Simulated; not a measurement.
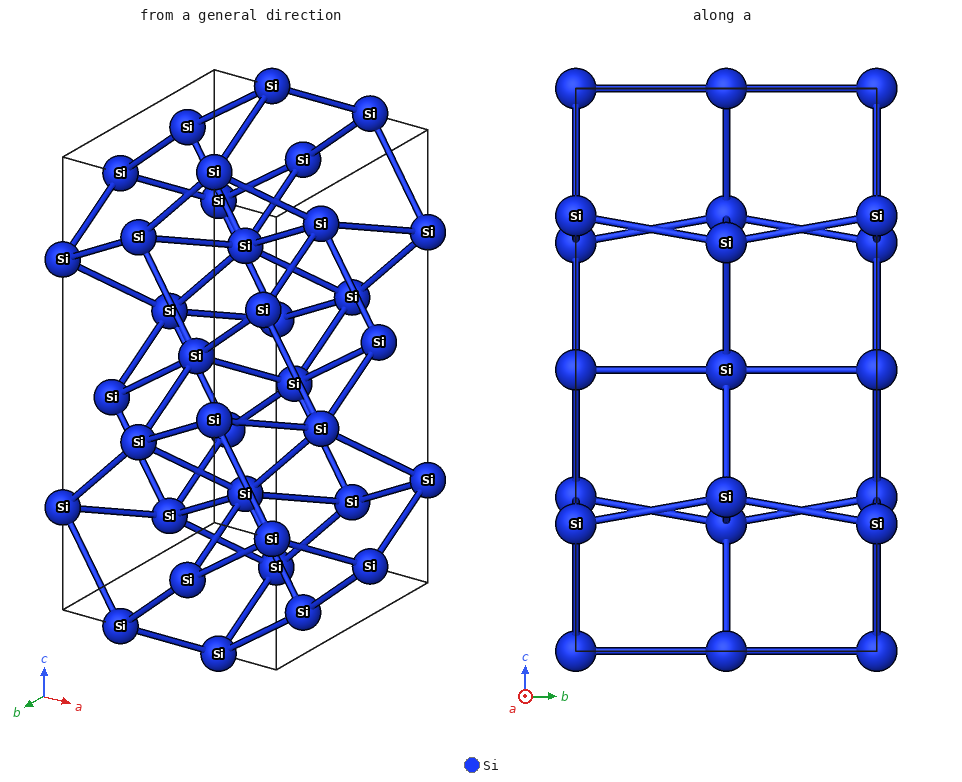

Drawn in the ball-and-stick manner and seen from a general direction and along the a axis. Atoms at the boundary of the conventional unit cell (the box) are drawn once for each face, edge or corner they touch.

The cell is given by a = 4.79 Å, b = 4.87 Å, c = 9.10 Å, α = 90.00°, β = 90.00°, γ = 90.00°.

Pairs joined by sticks: Si–Si up to 2.58 Å (cut-off distances).

How many atoms are there in one cell?

Answer. 16 (silicon), counting shared atoms by their share.

Which Bravais lattice does it have?

Answer. Face-centred orthorhombic.

Which of the 230 space groups is it?

Answer. Fmmm (No. 69), with Si on 8g and Si on 8i.

The initial geometry was a structure listed in the Materials Project. The cell was then strained or its atoms displaced on purpose. It was the input of a calculation with the program.

At this level of theory the run's own cell isn't at rest (compressed, at 17 GPa and force components up to 1.2 eV/Å), so its distances can differ from those at equilibrium, the more so the softer the solid.

Time and hardware: the LDA single point behind this (8 atoms in its input) took 22 s (wall time) on 2 threads of Intel Xeon at 2.5 GHz (Skylake/Cascade Lake), with a peak memory of 0.58 GiB. The host was shared, and the program was a development build.
